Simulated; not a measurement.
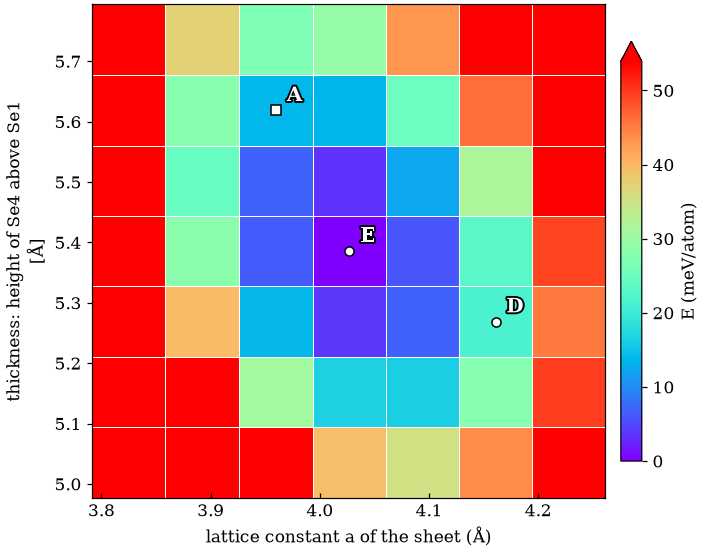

A two-dimensional sheet of InSe (4 atoms in the cell). 
- The lattice constant and the thickness of a sheet are varied, nothing relaxed.
- The first coordinate is: lattice constant a of the sheet (both vectors scaled alike); the second: thickness: height of Se4 above Se1, all heights scaled alike.
- The grid has 7 × 7 points.
- Points are written as (first, second).
- Energies: meV/atom, counted from the lowest grid point.
- All numbers below come from DFT PBE+D3(BJ), scalar-relativistic, plane waves, PAW. Settings: cutoff 420 eV, k-mesh 9×9×1, gaussian smearing 0.02 eV, no spin polarisation.

The picture shows one coloured cell a grid point, one colour for all values above the top of the scale, lettered points.

**Is D the lowest point of the computed grid?**

No. D lies 21 meV/atom above the lowest grid point, which is at (4.027 Å, 5.386 Å).

**What kind of point is each of D, E: minimum, saddle, maximum or slope?**

D: on a slope; E: minimum. (In these two coordinates alone; a stationary point may lie a little off the grid point.)

**Rank the lettered points by energy, lowest first.**

E (0 meV/atom), A (14 meV/atom), D (21 meV/atom).

Cost: the run behind this (4 atoms in its input) took 4.8 min on 2 threads of Intel Xeon 6975P-C (Granite Rapids). The command was `dft run input.yaml --threads 2 --pin off --max-ram 6144MiB --backend cpu --events-out ev --progress --plain --runs-dir out`. The host was shared, so the time is rough. The program was a development build.
